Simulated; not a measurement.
**What a change does: single-point calculation on WF5**

System: WF5 (12 atoms in the cell).
Method of run 1: DFT r2SCAN, scalar-relativistic, plane waves, PAW, no spin polarisation.

The structure derives from a Materials Project entry. Text and figures count atoms from 1; the logs count them from 0 in places.

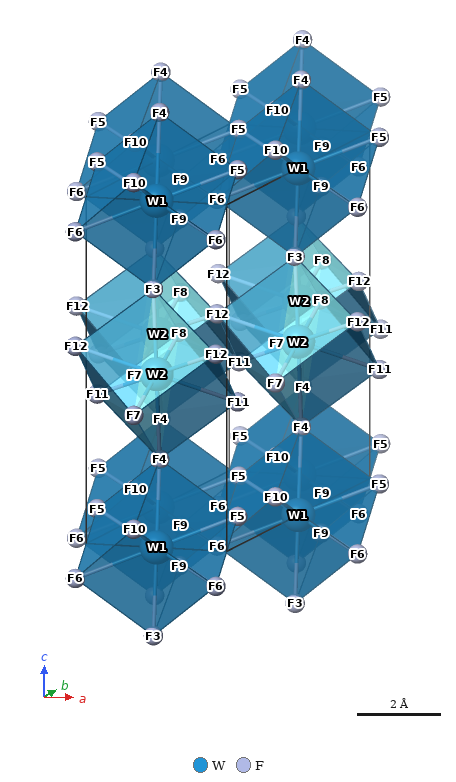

**Figure 1.** The structure as given in the input (polyhedral view of the cell 2 times as large as that of the calculation, set on its symmetry axes, seen slightly off an axis; polyhedra are completed across the faces of the cell; atoms are numbered from 1 in the order of the input). An atom can appear more than once, as a periodic image.

## The input, run 1
```yaml
crystal:
  lattice:
    - [1.800211, -5.519685, 0.0]
    - [1.800211, 5.519685, 0.0]
    - [0.0, 0.0, 8.556372]
  atoms:
    - { symbol: W, position: [0.5, 0.5, 0.0] }
    - { symbol: W, position: [0.5, 0.5, 0.5] }
    - { symbol: F, position: [0.521625, 0.478375, 0.75] }
    - { symbol: F, position: [0.478375, 0.521625, 0.25] }
    - { symbol: F, position: [0.923737, 0.076263, 0.084853] }
    - { symbol: F, position: [0.076263, 0.923737, 0.915147] }
    - { symbol: F, position: [0.659446, 0.340554, 0.414251] }
    - { symbol: F, position: [0.340554, 0.659446, 0.585749] }
    - { symbol: F, position: [0.340554, 0.659446, 0.914251] }
    - { symbol: F, position: [0.659446, 0.340554, 0.085749] }
    - { symbol: F, position: [0.923737, 0.076263, 0.415147] }
    - { symbol: F, position: [0.076263, 0.923737, 0.584853] }
basis:
  ecutwfc: 500
kpoints:
  mp_grid: { grid: [6, 6, 2] }
hamiltonian:
  xc: r2scan
scf:
  occupations: { method: gaussian, width: 0.1 }
  lower_state_search: "off"
output:
  forces: true
  stress: true
  eigenvalues: true
```

Command:
```bash
dft run input.yaml --threads 1 --pin off --max-ram 3072MiB --backend cpu --events-out ev --progress --plain --runs-dir out
```

Hardware: 1 thread of Arm Neoverse V2, 24 GiB of memory available, shared host.

## Output, shortened to warnings, some set-up lines, iterations and results (run 1)
```
Basis set: ecut = 500 eV, 4321 PW (Γ), exchange–correlation on 180×180×256 points (64 copies of the dense FFT grid, shifted against one another)
Symmetry: 8 space group operations
k-points: 26 of 72
Initial density: superposition of atomic densities (neutral atoms: chi_scale 0, normalization atom), corrected by the library's trained network
[...]
SCF iter   1: F=-28891.502171 eV  HF=-28891.702681 eV  |F-HF|=2.01e-1  |Δ(HF+E_count)|=         —  Δρ=1.58e-2  dr2=4.69e-1  dr2_τ=4.93e-1  ethr=1.77e-3  ⟨swp⟩=5.8  Hψ=6151  …
SCF iter   2: F=-28891.667546 eV  HF=-28891.823968 eV  |F-HF|=1.56e-1  |Δ(HF+E_count)|=   1.21e-1  Δρ=1.17e-2  dr2=2.08e-1  dr2_τ=1.08e-2  ethr=4.79e-4  ⟨swp⟩=3.0  Hψ=3377  …
SCF iter   3: F=-28891.696825 eV  HF=-28891.811699 eV  |F-HF|=1.15e-1  |Δ(HF+E_count)|=   1.23e-2  Δρ=9.40e-3  dr2=1.49e-1  dr2_τ=6.25e-3  ethr=2.12e-4  ⟨swp⟩=3.0  Hψ=2986  …
SCF iter   4: F=-28891.762141 eV  HF=-28891.790689 eV  |F-HF|=2.85e-2  |Δ(HF+E_count)|=   2.10e-2  Δρ=5.10e-3  dr2=3.81e-2  dr2_τ=2.05e-3  ethr=1.52e-4  ⟨swp⟩=1.2  Hψ=1630  …
SCF iter   5: F=-28891.784298 eV  HF=-28891.785665 eV  |F-HF|=1.37e-3  |Δ(HF+E_count)|=   5.02e-3  Δρ=1.40e-3  dr2=2.42e-3  dr2_τ=2.00e-4  ethr=3.89e-5  ⟨swp⟩=1.6  Hψ=1893  …
SCF iter   6: F=-28891.785612 eV  HF=-28891.785603 eV  |F-HF|=9.29e-6  |Δ(HF+E_count)|=   6.16e-5  Δρ=2.07e-4  dr2=3.40e-5  dr2_τ=7.65e-6  ethr=2.47e-6  ⟨swp⟩=2.0  Hψ=2514  …
SCF iter   7: F=-28891.785470 eV  HF=-28891.785469 eV  |F-HF|=4.96e-7  |Δ(HF+E_count)|=   1.34e-4  Δρ=4.62e-5  dr2=1.62e-6  dr2_τ=5.03e-7  ethr=3.47e-8  ⟨swp⟩=2.2  Hψ=2808  …
SCF iter   8: F=-28891.785470 eV  HF=-28891.785470 eV  |F-HF|=6.01e-9  |Δ(HF+E_count)|=   1.09e-6  Δρ=9.23e-6  dr2=9.08e-8  dr2_τ=1.13e-8  ethr=1.02e-10  ⟨swp⟩=10.1  Hψ=8486  …
SCF 1 converged in 8 iterations: F = -28891.785470 eV  dr2 = 9.08e-8
SCF converged after 8 iterations
Free energy (F): -28891.785470 eV
Harris-Foulkes:  -28891.785470 eV  (|F-HF|=6.01e-9)
Internal energy: -28891.724781 eV  (E = F + TS)
E sigma→0 (E₀):  -28891.755125 eV
Entropy (-TS):   -0.060690 eV (-5.057 meV/atom)
Fermi energy:    4.518441 eV
--- Per-component energies (eV) ---
  E_band       = -1262.165731
  E_kinetic    = 2952.042303
  E_local      = -10471.928156  (includes V_loc(G=0)·N_el)
  E_nonlocal   = 723.905175
  E_hartree    = 4018.082967
  E_xc         = -1277.426086
  E_vxc        = -1661.472969  (∫ρ·V_xc dr)
  E_paw        = -19209.577432  (= ΣΔE_a)
  E_vpaw       = -951.316955  (= ΣTr[D̂ρ^β])
  E_aug_tail   = 0.010267  (compensation charges beyond the density's cutoff)
  E_vtau       = 110.425918  (kinetic-family band-sum trace: ∫τ·v_τ [+ j·A + Jᵃ·Aᵃ] dr)
  E_ewald      = -5625.344006
  E_core_change = -1.489813  (= ΣΔE_core)
  E_smearing   = -0.060690  (= −TS)
  E_closure    = -0.000000  (closes the sum)
  Σ components = -28891.785470   (vs F -28891.785470, Δ=0.00e0)
--- Forces (eV/Å), atoms counted from 1 ---
  atom   1  W      0.00000000     0.00000000     0.00000000
  atom   2  W      0.00000000     0.00000000     0.00000000
  atom   3  F      0.00000000    -0.04090888     0.00000000
  atom   4  F      0.00000000     0.04090888     0.00000000
  atom   5  F      0.00000000    -0.61413236    -0.56570416
  atom   6  F      0.00000000     0.61413236     0.56570416
  atom   7  F      0.00000000     1.35187440     0.66660453
  atom   8  F      0.00000000    -1.35187440    -0.66660453
  atom   9  F      0.00000000    -1.35187440     0.66660453
  atom  10  F      0.00000000     1.35187440    -0.66660453
  atom  11  F      0.00000000    -0.61413236     0.56570416
  atom  12  F      0.00000000     0.61413236    -0.56570416
  max |Σ_I F_I| component: 2.22e-16 eV/Å
--- Stress (GPa, compression-positive) ---
       -8.870393       0.000000       0.000000
        0.000000     -10.746995       0.000000
        0.000000       0.000000      -9.684004
  P = ⅓ Tr σ = -9.7671 GPa (-97.671 kbar)
```

Run 2 used a changed input.

## The two runs side by side

| quantity | run 1 | run 2 |
| --- | --- | --- |
| outcome | converged | converged |
| free energy per atom (eV) | −2407.6488 | −2407.6992 |
| energy per atom, smearing taken to zero (eV) | −2407.6463 | −2407.6987 |
| gap on the mesh (eV) | 0.00 | 0.00 |
| pressure (GPa) | −9.77 | −9.22 |
| largest force (eV/Å) | 1.507 | 1.445 |
| SCF iterations | 8 | 16 |
| irreducible k-points | 26 | 26 |
| plane waves at Γ | 4321 | 4321 |
| net moment of the cell (μB) | – | 2.00 |
| absolute moment of the cell (μB) | – | 2.13 |
| wall time (shared host) | 40 s | 2.3 min |

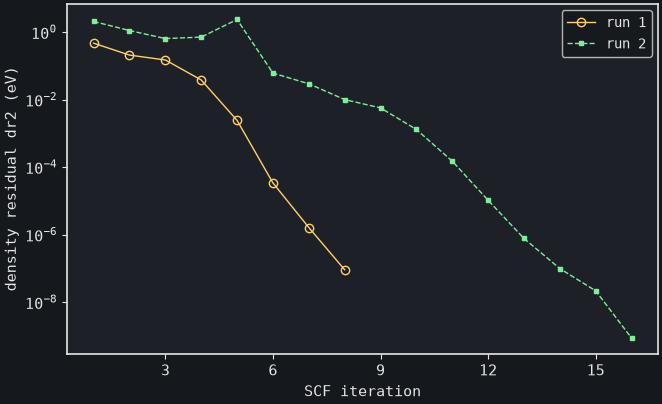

**Figure 2.** Convergence of the two runs: density residual dr2 against the SCF iteration. Run 1 takes 8 iterations in all, and run 2 takes 16.

Which change of the input explains these differences?

The change (lines with − go, lines with + come):
```diff
+  populations: true
+magnetization:
+  spin_polarized: true
```

With the same functional and potentials, run 2 lies 50.4 meV per atom lower. The pressure goes from −9.77 to −9.22 GPa. The largest force goes from 1.507 to 1.445 eV/Å. With spin allowed, the absolute moment of the cell comes to 2.13 μB. No starting moments were typed, and not all magnetic orders were tried. Exchange favours parallel spins in the open shell, so the polarised state lies below the unpolarised one. The SCF takes 16 iterations against 8. On the same kind of shared host run 2 took about 3.5 times as long. The two runs start from different initial densities, which also moves the count.

## Output, shortened to warnings, some set-up lines, iterations and results (run 2)
```
Basis set: ecut = 500 eV, 4321 PW (Γ), exchange–correlation on 180×180×256 points (64 copies of the dense FFT grid, shifted against one another)
Symmetry: 8 space group operations
k-points: 26 of 72
Initial density: superposition of atomic densities (chi_scale 0.1, normalization cell, long waves kept (reshape's long-wave potential 0.17 eV rms))
[...]
SCF iter   1: F=-28891.375740 eV  HF=-28891.386730 eV  |F-HF|=1.10e-2  |Δ(HF+E_count)|=         —  Δρ=2.52e-2 (↑2.52e-2 ↓2.52e-2)  dr2=2.06e0  dr2_τ=1.55e-1  dr2_m=0.00e0  …
SCF iter   2: F=-28891.620063 eV  HF=-28891.593351 eV  |F-HF|=2.67e-2  |Δ(HF+E_count)|=   2.07e-1  Δρ=1.87e-2 (↑1.87e-2 ↓1.87e-2)  dr2=1.11e0  dr2_τ=3.71e-2  dr2_m=0.00e0  …
SCF iter   3: F=-28891.742581 eV  HF=-28891.650133 eV  |F-HF|=9.24e-2  |Δ(HF+E_count)|=   5.68e-2  Δρ=2.28e-2 (↑1.90e-2 ↓2.28e-2)  dr2=6.42e-1  dr2_τ=8.72e-2  dr2_m=5.60e-1  …
SCF iter   4: F=-28891.862658 eV  HF=-28892.428451 eV  |F-HF|=5.66e-1  |Δ(HF+E_count)|=         —  Δρ=1.16e-2 (↑8.06e-3 ↓1.16e-2)  dr2=7.09e-1  dr2_τ=1.44e-2  dr2_m=2.77e-2  …
SCF iter   5: F=-28890.619290 eV  HF=-28892.777594 eV  |F-HF|=2.16e0  |Δ(HF+E_count)|=   3.49e-1  Δρ=1.89e-2 (↑1.89e-2 ↓1.68e-2)  dr2=2.36e0  dr2_τ=5.49e-2  dr2_m=1.54e-2  …
[... 7 lines ...]
SCF iter  13: F=-28892.390781 eV  HF=-28892.390781 eV  |F-HF|=7.84e-8  |Δ(HF+E_count)|=   1.33e-4  Δρ=3.32e-5 (↑3.32e-5 ↓1.38e-5)  dr2=7.69e-7  dr2_τ=5.54e-8  dr2_m=7.10e-7  …
SCF iter  14: F=-28892.390782 eV  HF=-28892.390782 eV  |F-HF|=2.40e-8  |Δ(HF+E_count)|=   4.40e-7  Δρ=9.76e-6 (↑9.76e-6 ↓3.08e-6)  dr2=9.83e-8  dr2_τ=5.77e-9  dr2_m=4.39e-8  …
SCF iter  15: F=-28892.390782 eV  HF=-28892.390782 eV  |F-HF|=1.40e-8  |Δ(HF+E_count)|=   1.37e-8  Δρ=2.96e-6 (↑2.32e-6 ↓2.96e-6)  dr2=2.16e-8  dr2_τ=6.23e-10  dr2_m=3.62e-9  …
SCF iter  16: F=-28892.390782 eV  HF=-28892.390782 eV  |F-HF|=3.27e-10  |Δ(HF+E_count)|=  2.95e-10  Δρ=5.90e-7 (↑5.90e-7 ↓5.65e-7)  dr2=8.59e-10  dr2_τ=1.89e-11  …
SCF 1 converged in 16 iterations: F = -28892.390782 eV  dr2 = 8.59e-10
SCF converged after 16 iterations
Magnetization: 2.0000 μB (50.0000 up, 48.0000 down)
Absolute magnetization: 2.1349 μB (∫|ρ↑−ρ↓|, with the PAW one-centre terms)
Spin contamination: 0.0094 ħ² per cell (⟨S²⟩ above its minimum at these occupations)
Per-site moments (μB) at R_I (Å): [(0.45983231126093216, 0.7866280641145347), (0.4598323112609322, 0.7866280641145347), (0.012758406318453408, 0.8878538255345083), (0.012758406318453442, 0.8878538255345083), (0.002516901224416887, 0.8727736530972193), (0.002516901224416804, 0.8727736530972193), …
Free energy (F): -28892.390782 eV
Harris-Foulkes:  -28892.390782 eV  (|F-HF|=3.27e-10)
Internal energy: -28892.378114 eV  (E = F + TS)
E sigma→0 (E₀):  -28892.384448 eV
Entropy (-TS):   -0.012667 eV (-1.056 meV/atom)
Fermi energy:    4.006919 eV
--- Per-component energies (eV) ---
  E_band       = -1264.405390
  E_kinetic    = 2952.827014
  E_local      = -10470.415076  (includes V_loc(G=0)·N_el)
  E_nonlocal   = 723.660988
  E_hartree    = 4016.839472
  E_xc         = -1278.682735
  E_vxc        = -1663.284506  (∫ρ·V_xc dr)
  E_paw        = -19209.784229  (= ΣΔE_a)
  E_vpaw       = -951.432730  (= ΣTr[D̂ρ^β])
  E_aug_tail   = 0.010270  (compensation charges beyond the density's cutoff)
  E_vtau       = 110.549768  (kinetic-family band-sum trace: ∫τ·v_τ [+ j·A + Jᵃ·Aᵃ] dr)
  E_ewald      = -5625.344006
  E_core_change = -1.489813  (= ΣΔE_core)
  E_smearing   = -0.012667  (= −TS)
  E_closure    = -0.000000  (closes the sum)
  Σ components = -28892.390782   (vs F -28892.390782, Δ=0.00e0)
--- Forces (eV/Å), atoms counted from 1 ---
  atom   1  W      0.00000000     0.00000000     0.00000000
  atom   2  W      0.00000000     0.00000000     0.00000000
  atom   3  F      0.00000000     0.13369197     0.00000000
  atom   4  F      0.00000000    -0.13369197     0.00000000
  atom   5  F     -0.00000000    -0.54651345    -0.39264839
  atom   6  F     -0.00000000     0.54651345     0.39264839
  atom   7  F      0.00000000     1.35252089     0.50816148
  atom   8  F      0.00000000    -1.35252089    -0.50816148
  atom   9  F      0.00000000    -1.35252089     0.50816148
  atom  10  F      0.00000000     1.35252089    -0.50816148
  atom  11  F     -0.00000000    -0.54651345     0.39264839
  atom  12  F     -0.00000000     0.54651345    -0.39264839
  max |Σ_I F_I| component: 2.22e-16 eV/Å
--- Stress (GPa, compression-positive) ---
       -8.692428       0.000000       0.000000
[...]
```

For both runs: Spin–orbit coupling is left out, which matters for W. For run 1: The cell is under a tension of 9.8 GPa at this level, so it is not at its volume of zero pressure. For run 2: The electronic state found may not be the lowest one. Warnings: spin is on but no starting moments are given. The cell is under a tension of 9.2 GPa at this level, so it is not at its volume of zero pressure.
